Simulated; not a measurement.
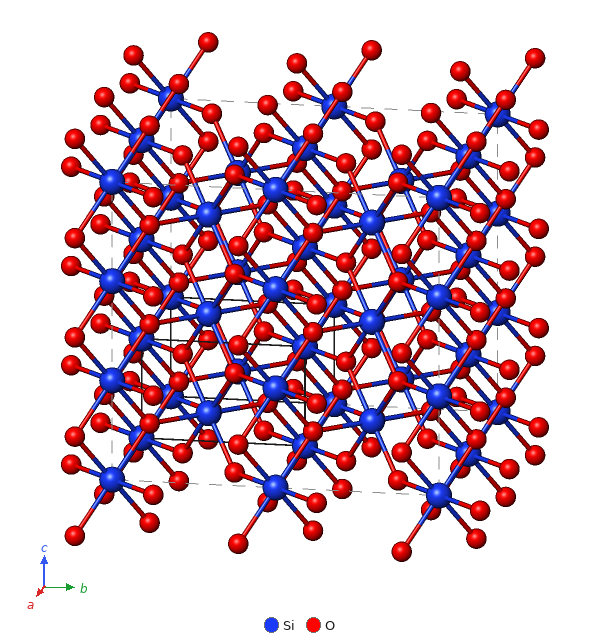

Crystal structure, ball-and-stick style, seen from a general direction. A 2×2×3 array of cells is drawn; the conventional unit cell has the solid edges. Some neighbours outside the box are added.

SiO2, space group Pnnm (No. 58), a = 4.19 Å, b = 4.31 Å, c = 2.67 Å, α = 90.00°, β = 90.00°, γ = 90.00°.

Setup: DFT r2SCAN, scalar-relativistic, plane waves, PAW; wavefunction cutoff 500 eV, k-points on a 6×6×8 grid, Gaussian smearing of 0.05 eV, no spin polarisation.

Is the electronic structure metallic or gapped?

An insulator at this level, with a gap of 6.01 eV on the k-mesh (the true edges may lie between mesh points, so the gap can be somewhat smaller).

What is the pressure at this volume?

The computed pressure is -8.7 GPa (stretched: it would shrink). The stress isn't hydrostatic: its largest component is 15.7 GPa in size.

The model was built from a structure listed in the Materials Project. The cell was then strained or its atoms displaced on purpose. It went into a calculation with the program.

At this level of theory the run's own cell isn't at rest (stretched, at -9 GPa), so its distances can differ from those at equilibrium, the more so the softer the solid.

Timing: the r2SCAN single point behind this (6 atoms in its input) took 6.5 s of wall time on one thread of Intel Xeon 6975P-C (Granite Rapids), with a peak memory of 0.47 GiB. Command: `dft run input.yaml --threads 1 --pin off --max-ram 2560MiB --backend cpu --events-out ev --progress --plain --runs-dir out`. The host was shared with other jobs. The program was a development build.
